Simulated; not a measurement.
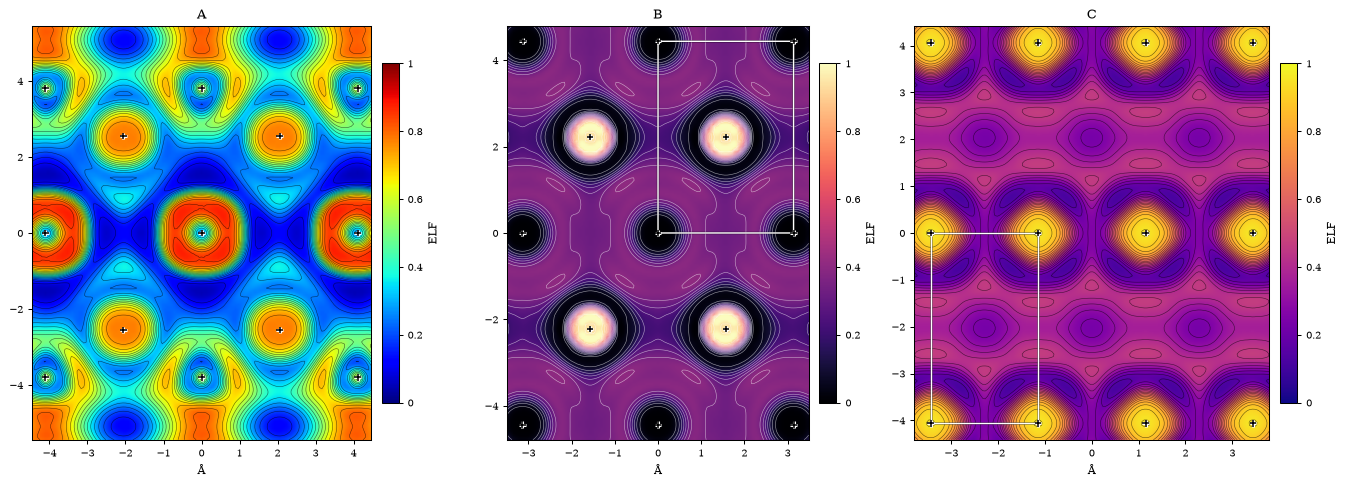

The electron localisation function of 3 systems, each on a plane through atoms (crosses mark nuclei in the plane).

The calculation used Kohn-Sham DFT of a periodic cell, PBE, built-in PAW.

System 1: LiPb, the (011) plane of the conventional cell. Space group Pm-3m; computed pressure about 30 GPa in this cell.

```cif
data_structure
_symmetry_space_group_name_H-M 'P 1'
_symmetry_Int_Tables_number 1
_cell_length_a 3.1376
_cell_length_b 3.1376
_cell_length_c 3.1376
_cell_angle_alpha 90.004
_cell_angle_beta 90.004
_cell_angle_gamma 89.996
_cell_volume 30.89
loop_
_atom_site_label
_atom_site_type_symbol
_atom_site_fract_x
_atom_site_fract_y
_atom_site_fract_z
_atom_site_occupancy
Pb1 Pb 0.00000 0.00000 0.00000 1
Li1 Li 0.50000 0.50000 0.50000 1
```

System 2: PrSi$_{2}$Rh$_{2}$, the (100) plane of the conventional cell. Space group I4/mmm; a cell that goes back to a database of computed crystals (as listed there, or changed since), not necessarily the ambient phase; not relaxed (largest force 0.6 eV/Å); computed pressure about −2 GPa in this cell; no Hubbard U on the f states and no spin–orbit coupling.

```
CELL_PARAMETERS angstrom
4.10648 0.00000 0.00000
0.00000 4.10648 0.00000
0.00000 0.00000 10.18233
ATOMIC_POSITIONS crystal
Pr 0.00000 0.00000 0.00000
Pr 0.50000 0.50000 0.50000
Rh 0.50000 0.00000 0.25000
Rh 0.00000 0.50000 0.75000
Rh 0.00000 0.50000 0.25000
Rh 0.50000 0.00000 0.75000
Si 0.00000 0.00000 0.37338
Si 0.50000 0.50000 0.87338
Si 0.00000 0.00000 0.62662
Si 0.50000 0.50000 0.12662
```

System 3: Cr, the (010) plane of the conventional cell. Space group Cmcm; a cell that goes back to a database of computed crystals (as listed there, or changed since), not necessarily the ambient phase; computed pressure about 8 GPa in this cell; the program warned that a starting moment wasn't kept; spin-polarised, but the moments vanished.

```cif
data_structure
_symmetry_space_group_name_H-M 'P 1'
_symmetry_Int_Tables_number 1
_cell_length_a 2.2941
_cell_length_b 4.9341
_cell_length_c 4.0643
_cell_angle_alpha 90.000
_cell_angle_beta 90.000
_cell_angle_gamma 90.000
_cell_volume 46.00
loop_
_atom_site_label
_atom_site_type_symbol
_atom_site_fract_x
_atom_site_fract_y
_atom_site_fract_z
_atom_site_occupancy
Cr1 Cr 0.00000 0.12947 0.25000 1
Cr2 Cr 0.50000 0.62947 0.25000 1
Cr3 Cr 0.00000 0.87053 0.75000 1
Cr4 Cr 0.50000 0.37053 0.75000 1
```

**Match each panel to its system.**

Panel A is system 2, PrSi$_{2}$Rh$_{2}$: the plane holds Pr, Rh and Si. Si–Rh (2.41 Å): the ELF peaks at about 0.65 in the valence shell of Si, 0.9 Å from its nucleus, and is about 0.40 at the midpoint. Panel B is system 1, LiPb: the plane holds Pb and Li. Li–Pb (2.72 Å): the ELF is about 0.40 at the midpoint. Panel C is system 3, Cr: the plane holds Cr. Cr–Cr (2.29 Å): the ELF is about 0.25 at the midpoint (no localised pair shows between them).

Wall-clock times: PBE cell relaxation (2 atoms), 7.3 s; PBE single point (2 runs, 2 to 5 atoms), 4.7 to 21 s each. They ran on 2 threads of Intel Xeon 6975P-C (Granite Rapids). Launch command: `dft run input.yaml --threads 2 --pin off --max-ram 5632MiB --backend cpu --events-out ev --progress --plain --runs-dir out`. Each time covers all that its run computed. The hosts were shared, so the times are rough. The program was a development build.
